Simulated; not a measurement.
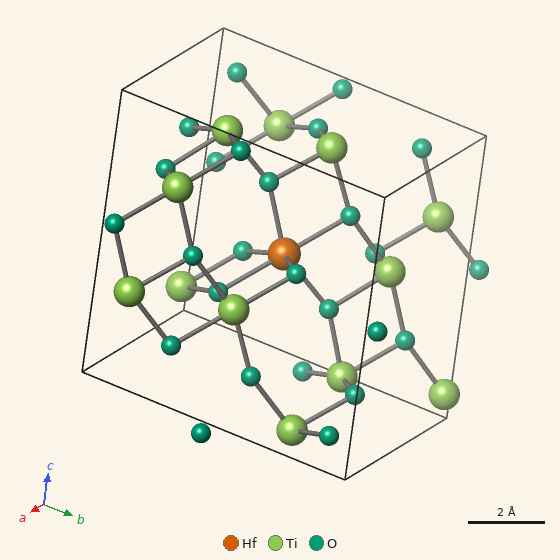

Ball-and-stick model, viewed slightly off an axis. The frame is the supercell; atoms at its boundary are shown with their periodic copies. The host is TiO2, in a cell of 30 sites, and the cell is neutral.

> Which defect is modelled here, and what are its neighbours?

Hafnium on a titanium site (a substitutional impurity). It is bonded to six O at about 2.0 to 2.1 Å. Not all metal-metal contacts are counted.

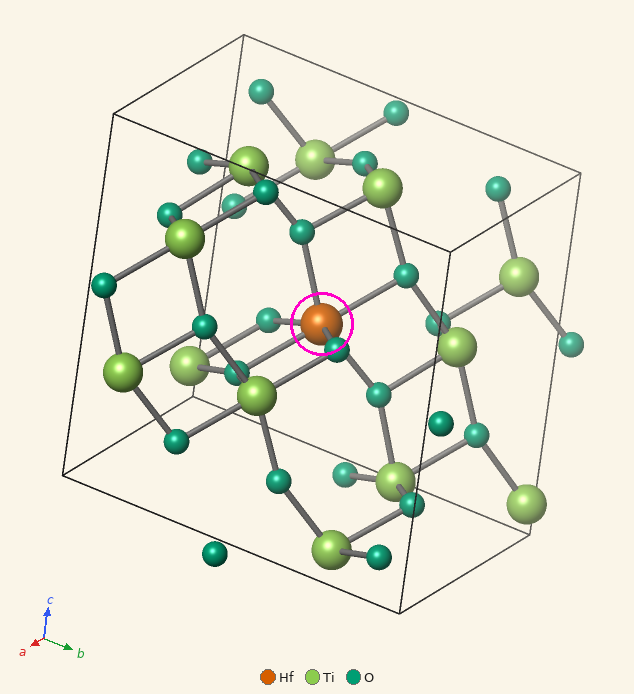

The same cell with a ring at the defect's site.

The atoms were relaxed in the host's cell with the program, DFT PBEsol, scalar-relativistic, plane waves, PAW.

Timing: the PBEsol relaxation behind this (30 atoms in its input) needed 38 s of wall time on 8 threads of Arm Neoverse V1, with a peak memory of 1.1 GiB. The machine was shared with other jobs. The program was a development build.
